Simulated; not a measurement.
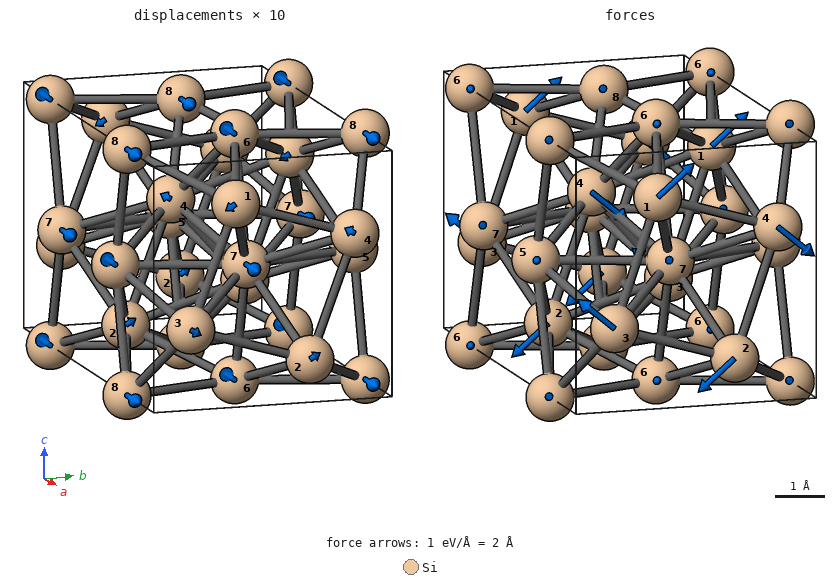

Left: a symmetric starting cell of Si, with blue arrows for the displacements applied to it (without the part that the change of the cell carries along). Right: the displaced structure with the computed forces. Besides, the cell is strained by +4.3 % along c, +1.7 % along a, +0.9 % along b (volume +7.1 %). A ball-and-stick model of the conventional cell (2 times the calculation's cell), seen slightly off an axis. Lengths and directions refer to the drawn axes.

Computed with DFT r2SCAN, scalar-relativistic, plane waves, PAW. Set-up: plane-wave cutoff 500 eV; k-point mesh 8 × 8 × 8; occupations gaussian; smearing width 0.1 eV; no spin polarisation.

Question: How do the forces relate to the distortion?

Answer: Atoms are displaced by up to 0.08 Å (root mean square over those that move 0.06 Å) relative to the cell: Si6 0.08 Å along −a. No relaxation follows. The starting cell wasn't computed here and needn't be at equilibrium, so the pressure needn't be due to the change alone. Among the bonded contacts that change: Si–Si 2.705 → 2.866 Å, Si–Si 2.844 → 2.984 Å, Si–Si 2.415 → 2.535 Å, Si–Si 2.768 → 2.860 Å. The space group stays Cmce (No. 64). The pressure is −6.5 GPa (not all of it need come from the change, since the unchanged cell can be under pressure at this level too). The principal stresses (compression positive) are −4.2 GPa along a, −6.1 GPa along b, −9.3 GPa along c. The largest forces, 0.53 eV/Å, act on Si1, Si2, Si3 and Si4; on Si1 it points roughly along [0 1 1]. The forces point partly back along the displacements (cosine −0.45).

Timing: the r2SCAN single point behind this (8 atoms in its input) took 79 s on one thread (processor not recorded). Launch command: `dft run input.yaml --threads 1 --pin off --max-ram 2560MiB --backend cpu --events-out ev --progress --plain --runs-dir out`. The program was a development build.
